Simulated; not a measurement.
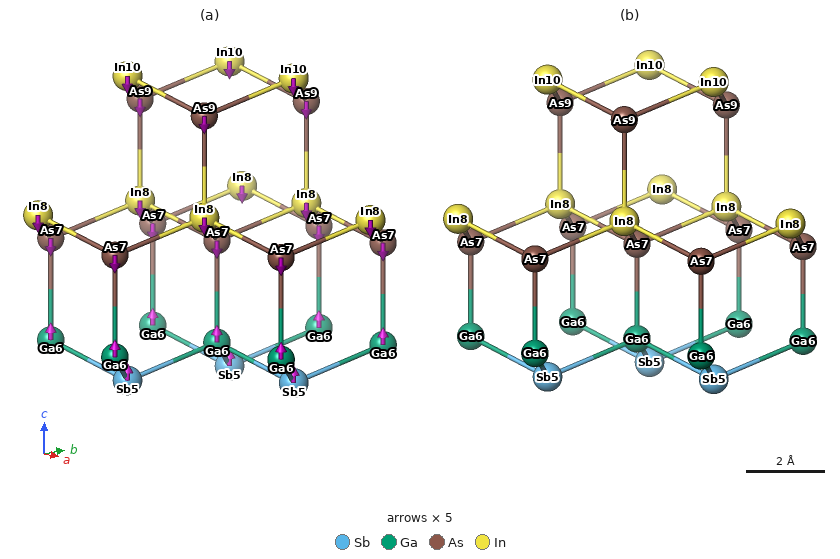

The structure of an interface cell of composition InGaSbAs before (left) and after (right) a relaxation, at one scale. The purple arrows give the displacements, magnified 5 times.

A ball-and-stick model of the atoms within 5.8 Å of the atom that moves most (axes of the cell of the calculation, reduced to other axes), seen slightly off an axis. Lengths and directions refer to the drawn axes.

Case: coherent stack.

The calculation used an electronic-structure code, DFT PBEsol, scalar-relativistic, plane waves, PAW. (plane-wave cutoff 420 eV; k-point mesh 9 × 9 × 2; occupations gaussian; smearing width 0.1 eV; no spin polarisation; cell relaxed at fixed a, b, gamma; force threshold 0.02 eV/Å; at most 70 steps)

Describe what moved and what it gained.

Answer. After 4 accepted moves (5 points after the start) the energy has fallen by 0.207 eV per cell of the calculation. The largest force component goes from 1.3 to 0.0092 eV/Å. Pressure: 0.04 GPa at the start and −0.14 GPa at the end. At 1 point the geometry stayed and the basis and grid were re-selected for the new cell (energy shift of less than 0.05 meV per cell of the calculation at most each time). The largest moves, 0.097 Å, are those of Ga2, As7 and As9. As7 goes along −c. By element the largest moves are As 0.097 Å, Ga 0.097 Å, In 0.095 Å, Sb 0.095 Å. The cell stays as it was. Some distances before and after: Ga6–As7 2.642 → 2.452 Å.

The PBEsol cell relaxation behind this (12 atoms in its input) took 10 min on one thread (processor not recorded). The program was a development build.
